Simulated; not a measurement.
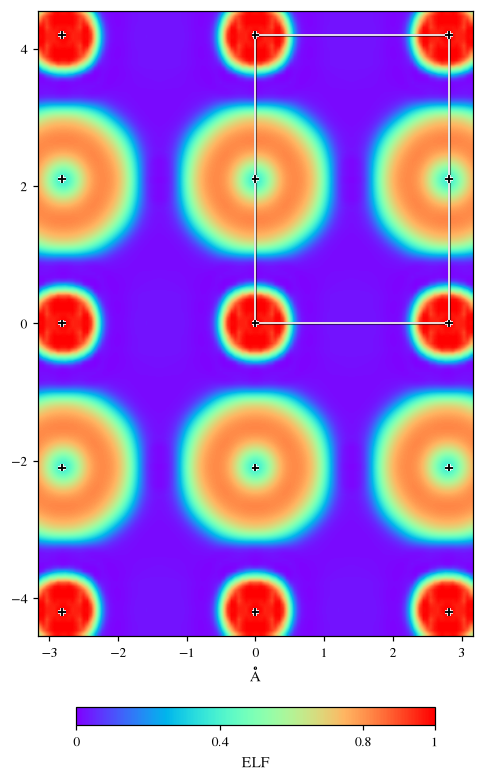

The ELF on a plane through atoms (crosses mark nuclei in the plane).

Method: DFT, HSE06, plane waves, PAW.

Candidates:
A. LiF, a = 2.82 Å, b = 2.82 Å, c = 4.20 Å, α = 90.00°, β = 90.00°, γ = 90.00°. Space group I4/mmm; started from the measured structure prototype, which need not be the ambient phase; changed on purpose from its base cell (uniaxial y strain +5.3%); computed pressure about −2 GPa in this cell.
B. ZnH2O2, a = 3.23 Å, b = 3.23 Å, c = 4.61 Å, α = 90.00°, β = 90.00°, γ = 120.00°. Space group P-3m1; a cell that goes back to a database of computed crystals (as listed there, or changed since), not necessarily the ambient phase; started from the database structure prototype, which need not be the ambient phase; changed on purpose from its base cell (hydrostatic strain +1.8%).
C. WSe2, a = 3.30 Å, b = 3.30 Å, c = 7.18 Å, α = 90.00°, β = 90.00°, γ = 120.00°. Space group P-6m2; a cell that goes back to a database of computed crystals (as listed there, or changed since), not necessarily the ambient phase; started from the database structure prototype, which need not be the ambient phase.

Which candidate gave the map?

Candidate A: LiF on the (100) plane of the conventional cell, which holds Li and F. Li–F (2.10 Å): the ELF peaks at about 0.80 in the valence shell of F, 0.6 Å from its nucleus, and is about 0.40 at the midpoint: a closed-shell, largely ionic contact.

Run times: 3 timed runs behind this (HSE06 single point; inputs of 2 to 5 atoms) took 17 to 46 s of wall time each, on 4 threads of Arm Neoverse N1 or Intel Xeon Platinum 8375C (Ice Lake). Launch command of the longest: `dft run input.yaml --threads 4 --pin off --max-ram 4608MiB --backend cpu --events-out ev --progress --plain --runs-dir out`. The hosts were shared, so the times are rough. The program was a development build.
